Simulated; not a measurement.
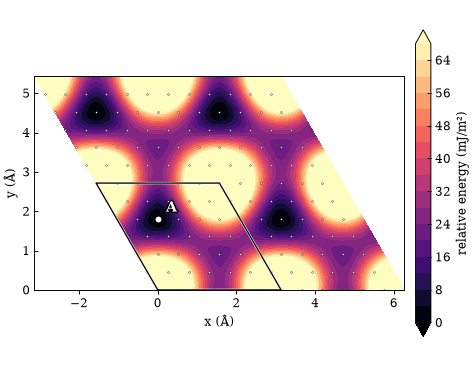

A bilayer of two MoS₂ sheets (1T type) (6 atoms in the cell). 
- The upper layer of a bilayer is slid over the lower one; relaxed at each slide: nothing; the origin of the map has S4 above S3; the distance between the facing planes is held at 3.24 Å.
- Places are given modulo a cell vector. The map is drawn in real space over the plane of the slide.
- The grid has 6 × 6 points; 10 points were computed and 26 follow by symmetry.
- All energies are given in mJ/m² relative to the lowest grid point.
- At a held distance the lowest stacking need not be the one that binds best once the distance relaxes.
- Theory: DFT PBE+D3(BJ), scalar-relativistic, plane waves, PAW. Settings: cutoff 420 eV, k-mesh 12×12×1, gaussian smearing 0.1 eV, no spin polarisation.

In the figure: filled contours, dots at the grid points, the outline of one cell of the 2 × 2 shown, one colour for all values above the top of the scale, the point A. Between grid points the surface is interpolated.

**Find the lowest pass out of the well at A.**

The easiest path leads from the well at (2/6, 4/6) of the cell vectors to the well at (4/6, 2/6) of the cell vectors, about 21 mJ/m² higher. Its highest point lies about 26 mJ/m² above the bottom of the first well on the interpolated surface, at about (0.55, 0.10) of the cell vectors. Seen from the upper well the barrier is about 4.7 mJ/m². This is the barrier on the constrained surface; relaxing the other coordinates would change it.

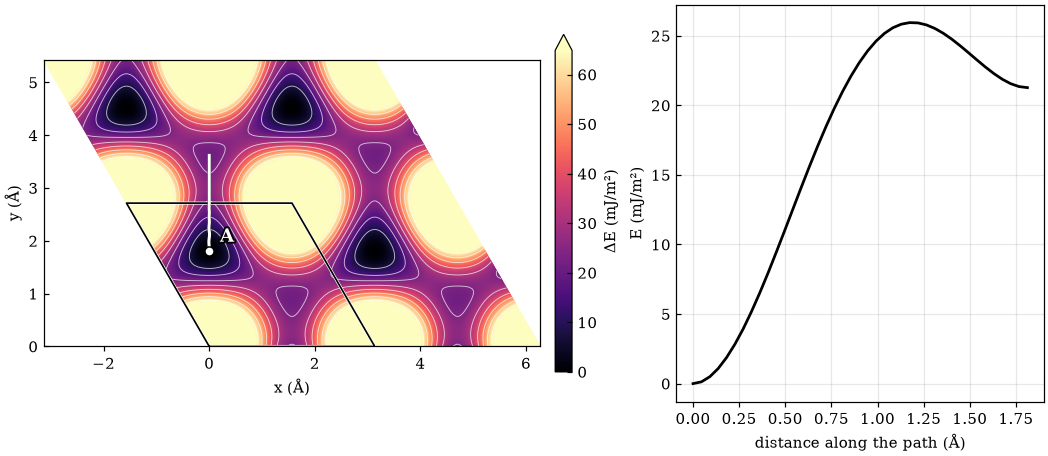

In the figure: a smooth colour map with a few white contour lines, a line along the lowest path, the outline of one cell of the 2 × 2 shown, one colour for all values above the top of the scale, the energy along the path at the right. Between grid points the surface is interpolated.

PAW datasets: the set soft_1.

Cost: a run of the calculation behind this (6 atoms in its input) took 4.7 min of wall time on 2 threads of Arm Neoverse N1. Launch command: `dft run input.yaml --threads 2 --pin off --max-ram 6144MiB --backend cpu --events-out ev --progress --plain --runs-dir out`. The host was shared, and the program was a development build.
